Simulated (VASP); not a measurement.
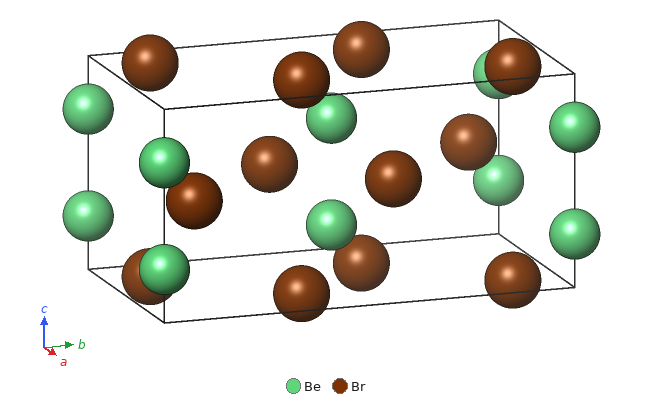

Crystal structure, spheres-only style, seen slightly off an axis. Lines trace the edges of the conventional unit cell.

Cell parameters: a = 5.732 Å, b = 10.826 Å, c = 5.489 Å, α = 90.00°, β = 90.00°, γ = 90.00°.

Q: What composition does the cell have?

A: BeBr2. The cell holds 4 Be, 8 Br, counting shared atoms by their share.

Q: Identify the Bravais lattice.

A: Body-centred orthorhombic.

Q: Determine the space group.

A: Ibam (No. 72), with Be on 4a and Br on 8j.

The model was built from a structure as deposited in the Crystallography Open Database. The cell was then strained or its atoms displaced on purpose. It was run through VASP as a DFT input.

Time and hardware: the PBE single point behind this (6 atoms in its input) needed 4.8 min (wall time) on one MPI rank of Intel Xeon Platinum 8488C. Command: `mpirun -np 1 vasp_std`. The host was shared with other jobs.
